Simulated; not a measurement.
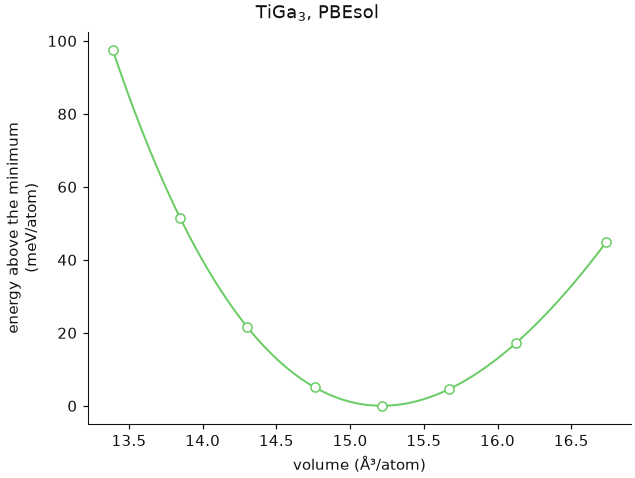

The picture above shows the energy above the minimum against volume for TiGa₃, space group I4/mmm (No. 139).

Structure:
```xyz
4
Lattice="-1.8728 1.8728 4.3382 1.8728 -1.8728 4.3382 1.8728 1.8728 -4.3382" Properties=species:S:1:pos:R:3 pbc="T T T"
Ti    0.0000    0.0000    0.0000
Ga    0.0000    0.0000    4.3382
Ga    0.0000    1.8728    2.1691
Ga    1.8728    0.0000    2.1691
```

Calculation: third-order Birch-Murnaghan fit to density functional energies at scaled volumes of the given relaxed cell, shape and atoms relaxed at each volume (as far as symmetry leaves them free); energies count from the fitted minimum; plane waves with PAW datasets, Γ-centred k mesh. Level: PBEsol, no spin polarisation.

wave cutoff 420 eV; k mesh 16×16×16; occupations Gaussian; smearing width 0.1 eV.

From this curve and the settings, what does the calculation give for the pressure at the same points?

The pressure falls from 19.28 GPa at volume 13.390 Å³/atom to −8.61 GPa at 16.737 Å³/atom, and changes sign near 15.21 Å³/atom.

```csv
volume (Å³/atom),pressure (GPa)
13.390,19.28
13.846,13.19
14.303,8.04
14.759,3.68
15.215,0.00
15.672,-3.11
16.128,-5.74
16.737,-8.61
```

Wall times with 4 atoms in the input, where recorded: PBEsol fixed-volume relaxation (7 runs), 94 s to 1.8 min each; PBEsol cell relaxation, 2.7 min. They ran on one thread of Arm Neoverse V2. This isn't a like-for-like benchmark. The hosts were shared with other jobs. The program was a development build.
